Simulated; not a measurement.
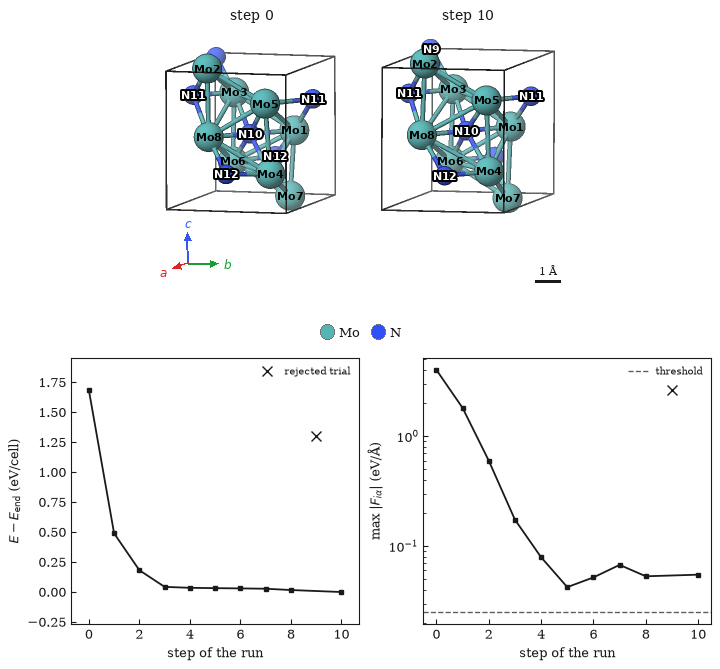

First and last geometry of a relaxation of a crystal of Mo2N (set up in P1) (coarse preliminary run), with the history of the run. The picture is a ball-and-stick view of the cell of the calculation, seen slightly off an axis.

The calculation used an electronic-structure code, DFT PBE, scalar-relativistic, plane waves, PAW.

Input
```yaml
crystal:
  lattice:
    - [2.100897836, -2.1368895911, -4.0582014545]
    - [2.1048998826, -2.0474627553, 4.0129497288]
    - [-4.1157015723, -4.0942562001, -0.0494917012]
  atoms:
    - { symbol: Mo, position: [0.2371842957, 0.756408615, 0.4907204685] }
    - { symbol: Mo, position: [0.746205328, 0.239793297, 0.9918720326] }
    - { symbol: Mo, position: [0.2358325987, 0.2550061124, 0.75130135] }
    - { symbol: Mo, position: [0.7396262717, 0.7612380288, 0.243983712] }
    - { symbol: Mo, position: [0.7575604691, 0.7269746037, 0.7527330575] }
    - { symbol: Mo, position: [0.2572839647, 0.2504175537, 0.2556616896] }
    - { symbol: Mo, position: [0.2663522158, 0.7317158335, 1.0217289586] }
    - { symbol: Mo, position: [0.7672591714, 0.2592049385, 0.500433647] }
    - { symbol: "N", position: [0.0200319611, 1.0163855126, 0.9723558973] }
    - { symbol: "N", position: [0.5003529934, 0.4941719507, 0.4940705418] }
    - { symbol: "N", position: [0.4681233948, 1.0076995997, 0.7565350374] }
    - { symbol: "N", position: [1.0041873356, 0.5009839543, 0.2686036077] }
basis:
  ecutwfc: 420
kpoints:
  mp_grid: { grid: [4, 4, 4] }
hamiltonian:
  xc: pbe
scf:
  occupations: { method: gaussian, width: 0.2 }
  lower_state_search: "off"
output:
  forces: true
  stress: true
  eigenvalues: true
relax:
  adjacent_minimum: "off"
  f_tol: 0.025
  max_steps: 60
  cell: { stress_tol: 0.25 }
```

Run as
```bash
dft run input.yaml --threads 1 --pin off --max-ram 2560MiB --backend cpu --events-out ev --progress --plain --runs-dir out
```

> Read the history and describe the run.

The run was cut off at its time limit before the relaxation converged, so the last structure is only a point on the way. The energy falls by 1.685 eV per cell of the calculation in 9 accepted moves (10 points after the start). Largest force component: 4 eV/Å at the start, 0.055 eV/Å at the end. Pressure: 21.68 GPa at the start and −0.10 GPa at the end. The line search rejected the trial step at point 9 of the run, counted from 0. The largest move relative to the cell is that of N9, 0.21 Å along [−1 −3 3]. By element the largest moves are N 0.21 Å, Mo 0.15 Å. The volume changes by +5.2 %, with a 5.045 → 5.069 Å (+0.5 %), b 4.973 → 5.067 Å (+1.9 %), c 5.806 → 5.980 Å (+3.0 %), α 91.0° → 89.9°, β 89.4° → 89.9°, γ 107.4° → 107.9°. Among the contacts that change: Mo5–Mo8 2.741 → 3.062 Å, Mo1–Mo7 2.728 → 2.992 Å, Mo3–N9 1.868 → 2.122 Å, Mo5–Mo8 (another image) 3.033 → 2.826 Å. Among the angles between lasting bonds that change: Mo2–N9–Mo7 166.9° → 180.0°, Mo4–N9–Mo7 85.0° → 96.4°, Mo5–N10–Mo8 83.4° → 92.8°. Within 0.06 Å the space group is P1 at the start and Imma at the end; at a tighter tolerance it can be lower.

```tsv
step	E − E(0), meV/atom	largest force component, eV/Å	pressure, GPa	volume, Å³/atom	note
0	0.00	4.0208	21.68	11.581	
1	-99.67	1.8128	-5.82	12.495	
2	-125.27	0.6002	0.76	12.038	
3	-136.85	0.1740	0.15	12.118	
4	-137.50	0.0792	-0.28	12.138	
5	-137.75	0.0423	-0.07	12.129	
6	-137.92	0.0519	0.05	12.125	
7	-138.15	0.0674	0.21	12.122	
8	-139.04	0.0531	0.07	12.136	
9	-31.71	2.6427	5.46	12.238	rejected
10	-140.43	0.0549	-0.10	12.185
```

Timing: the PBE cell relaxation behind this (12 atoms in its input) was stopped at its time limit after 7.3 min of wall time on one thread of Intel Xeon Platinum 8488C (Sapphire Rapids), with a peak memory of 0.62 GiB. The host was shared, and the program was a development build.
